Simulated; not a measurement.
Start from this file.

```
CELL_PARAMETERS angstrom
3.41064 0.00000 0.00000
-1.70532 2.95370 0.00000
0.00000 0.00000 17.75039
ATOMIC_POSITIONS crystal
W 0.00000 0.00000 0.00000
S 0.00000 0.00000 0.24970
S 0.33333 0.66667 0.08567
W 0.66667 0.33333 0.33333
S 0.66667 0.33333 0.58303
S 0.00000 0.00000 0.41900
W 0.33333 0.66667 0.66667
S 0.33333 0.66667 0.91637
S 0.66667 0.33333 0.75233
```

> Say what kind of structure these coordinates give.

The structure is one of WS$_{2}$. Space group: R3m (No. 160). Lattice: rhombohedral (trigonal R). Counting shared atoms by their share gives 3 W, 6 S, or 9 atoms. Around each W lie six S in a distorted trigonal prismatic arrangement at 2.47 to 2.49 Å. About every S there are three W in a trigonal pyramidal arrangement at 2.47 to 2.49 Å. Not all metal-metal contacts are counted. The bonds build WS2 layers parallel to (001).

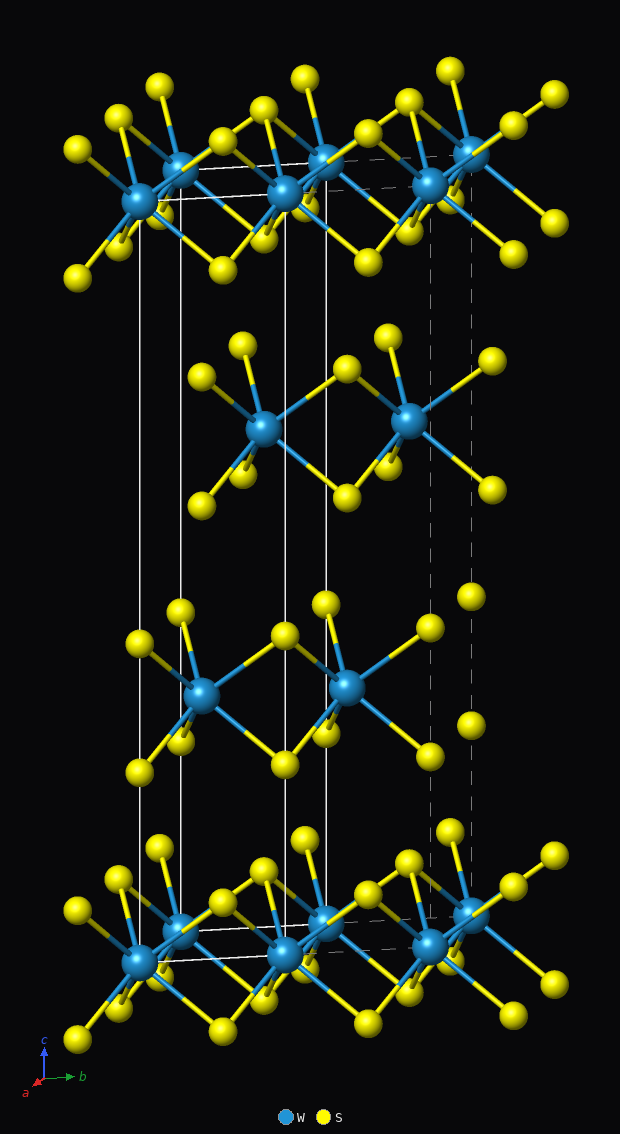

The figure gives a ball-and-stick picture of the atoms, viewed slightly off an axis. 1×2×1 cells are drawn; the solid outline is the conventional unit cell. A few atoms beyond the faces are included.

Starting structure: a structure as deposited in the Crystallography Open Database. The cell was then strained or its atoms displaced on purpose. It was run through an electronic-structure code as a DFT input.

At this level of theory the run's own cell isn't at rest (stretched, at -12 GPa), so its distances can differ from those at equilibrium, the more so the softer the solid.

The r2SCAN single point behind this (3 atoms in its input) needed 39 s of wall time on one thread of Intel Xeon Platinum 8375C (Ice Lake), with a peak memory of 0.66 GiB. The command was `dft run input.yaml --threads 1 --pin off --max-ram 2560MiB --backend cpu --events-out ev --progress --plain --runs-dir out`. The host was shared, and the program was a development build.
